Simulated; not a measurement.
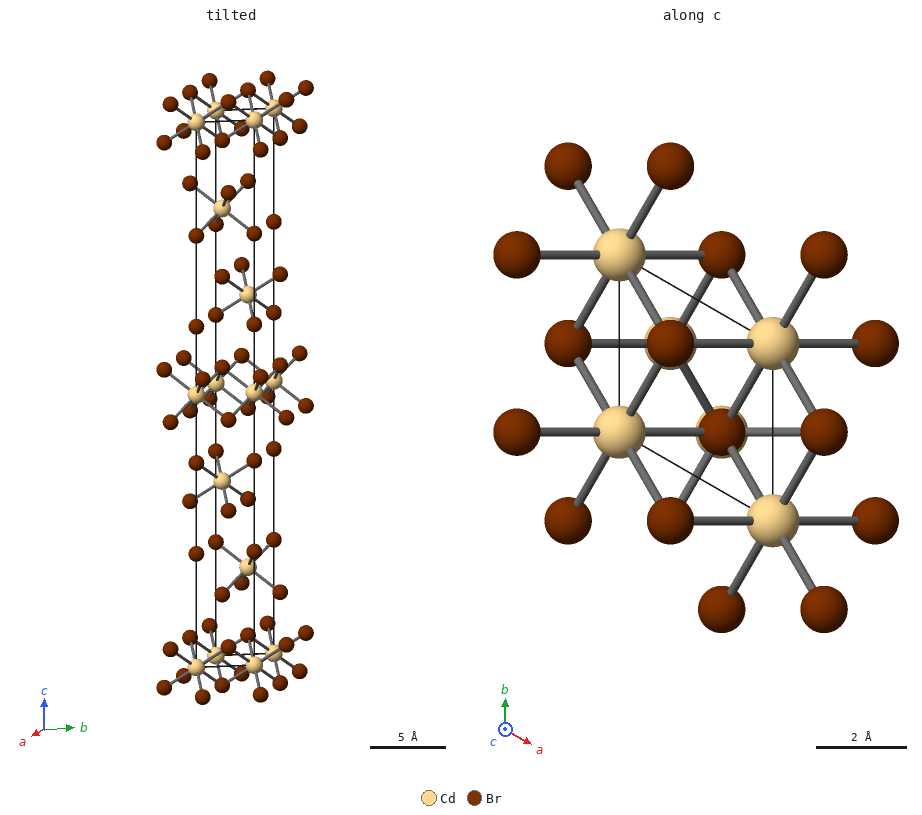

We look at a ball-and-stick model of the crystal slightly off an axis and along the c axis. Lines trace the edges of the conventional unit cell. A few atoms beyond the faces are included.

Give a description of the structure.

- It has the composition CdBr₂.
- It is rhombohedral (trigonal R), space group R-3m (No. 166).
- In the cell are 6 Cd, 12 Br, which makes 6 formula units.
- Cd is linked to six Br in an octahedral arrangement at about 2.8 Å. Br is coordinated by three Cd in a trigonal pyramidal arrangement at about 2.8 Å.
- The contacts within bonding distance build CdBr2 layers parallel to (001).

The model was built from a structure listed in the Materials Project. Earlier steps of the study, as a rule a relaxation of our own, may have changed the cell and positions, so they can lie some per cent off the listed ones. It was set up as input for a calculation with the program.

Cost: the run behind this (6 atoms in its input) lasted 1.6 s of wall time on 4 threads of Arm Neoverse V1, with a peak memory of 0.21 GiB. The host was shared with other jobs. The program was a development build.
